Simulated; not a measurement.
# Al: what the fields show

Input

```
crystal:
  lattice:
    - [-1.6797973663, 1.6797973663, 1.4278277614]
    - [1.6797973663, -1.6797973663, 1.4278277614]
    - [1.6797973663, 1.6797973663, -1.4278277614]
  atoms:
    - { symbol: Al, position: [0.0, 0.0, 0.0] }
basis:
  ecutwfc: 500
kpoints:
  mp_grid: { grid: [24, 24, 24] }
hamiltonian:
  xc: r2scan
scf:
  occupations: { method: gaussian, width: 0.15 }
output:
  forces: true
  stress: true
  eigenvalues: true
  write_density: true
  write_potential: true
  elf: true
  volumetric_format: npy
```

Run with:

```sh
dft run input.yaml --threads 1 --pin off --max-ram 2560MiB --backend cpu --events-out ev --progress --plain --runs-dir out
```

Below, planes, directions and counts refer to the conventional cell (a = 3.36 Å, b = 3.36 Å, c = 2.86 Å, α = 90.00°, β = 90.00°, γ = 90.00°).

Space group I4/mmm; a cell that goes back to a database of computed crystals (as listed there, or changed since), not necessarily the ambient phase; computed without spin polarisation.

All numbers below come from DFT r2SCAN, scalar-relativistic, plane waves, PAW.

In a PAW calculation such maps are meaningful between the atoms, not at the nuclei.

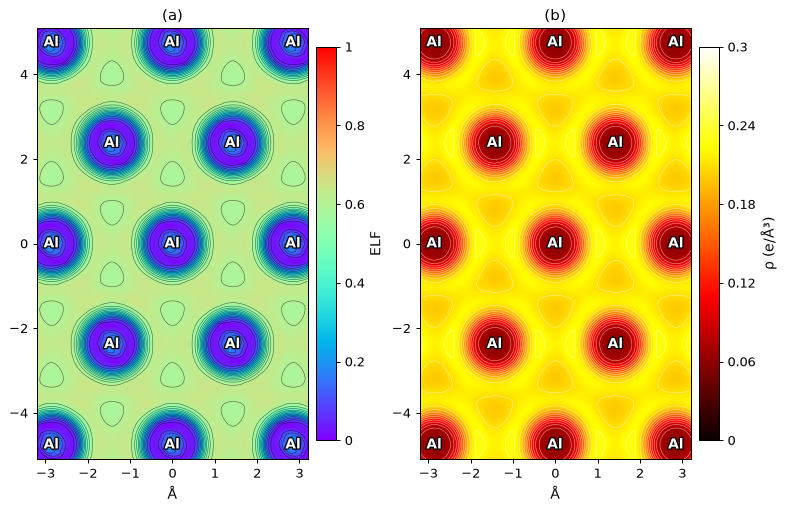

Figure 1. (a) electron localisation function; (b) valence pseudo-density on the (11̄0) plane of the conventional cell.

What do the fields say about this system?

The plane passes through Al nuclei. Al–Al (2.77 Å): ρ is about 0.22 e/Å³ halfway; the ELF peaks at about 0.65 between the atoms. Al–Al (2.86 Å): ρ at the midpoint is about 0.22 e/Å³; the ELF peaks at about 0.65 between the atoms. Between the atoms the lowest density in this plane is 0.2 e/Å³.

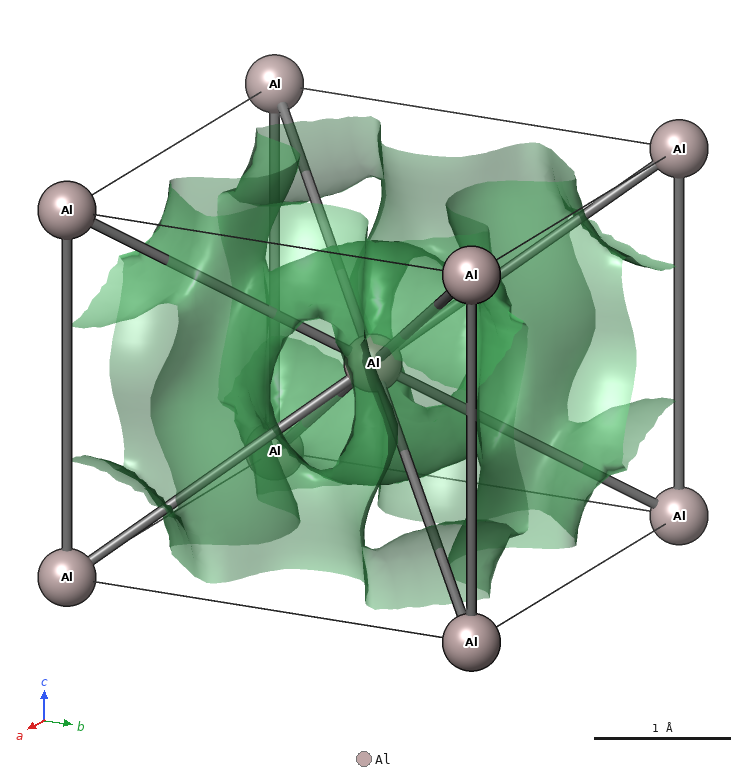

Figure 2. Isosurface of the ELF at 0.55 (green), seen at an oblique angle. Only the valence region is drawn (cores and ρ < 0.01 e/Å³ removed). Sticks mark near contacts.

Identify the bonds, lone pairs and shells in this picture.

The ELF exceeds this value in one network that runs through the whole crystal, counted in one cell of 2 atoms. Regions shared between cells count once. There are no localised bonds or lone pairs at this value.

Does the calculation make it a metal, or give it a gap?

It is gapless in this calculation (a metal or semimetal).

A run of the r2SCAN single point behind this needed 49 s on one thread of AMD EPYC (Zen 3), with a peak memory of 0.5 GiB. The host was shared with other jobs. The program was a development build.
